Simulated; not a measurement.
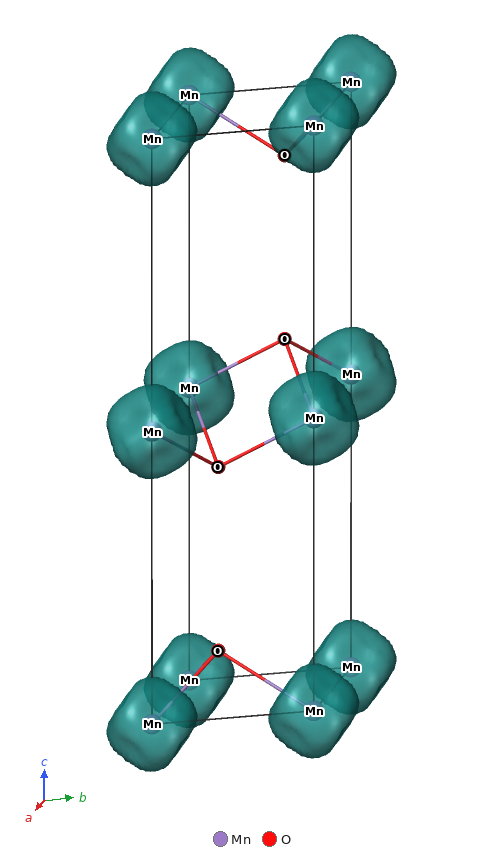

*MnO2. Isosurfaces of the spin density at +0.4 (teal) and −0.4 e/Å³ (pink), seen slightly off an axis. Sticks mark near contacts.*

Space group P6₃/mmc; a cell that goes back to a database of computed crystals (as listed there, or changed since), not necessarily the ambient phase; computed pressure about −2 GPa in this cell; spin-polarised.

Computed with Kohn-Sham DFT of a periodic cell, PBEsol, built-in PAW.

```
CELL_PARAMETERS angstrom
2.85496 0.00000 0.00000
-1.42748 2.47246 0.00000
0.00000 0.00000 10.22174
ATOMIC_POSITIONS crystal
Mn 0.00000 0.00000 0.50000
Mn 0.00000 0.00000 0.00000
O 0.66667 0.33333 0.40686
O 0.66667 0.33333 0.09314
O 0.33333 0.66667 0.59314
O 0.33333 0.66667 0.90686
```

Question: Describe the spin distribution.

Answer: The largest spin moments sit on Mn: +2.5 μB (×2) in one cell of 6 atoms, with smaller moments on other sites: O (up to +0.05 μB): parallel moments (a ferromagnetic arrangement) in this solution. The cell of the calculation (6 atoms) carries 6.0 μB of net spin moment. Only one sign reaches the isovalue.

The PBEsol single point behind this (6 atoms in its input) took 2 s on 2 threads of AMD EPYC 9R45 (Zen 5), with a peak memory of 0.46 GiB. The command was `dft run input.yaml --threads 2 --pin off --max-ram 5632MiB --backend cpu --events-out ev --progress --plain --runs-dir out`. The host was shared with other jobs. The program was a development build.
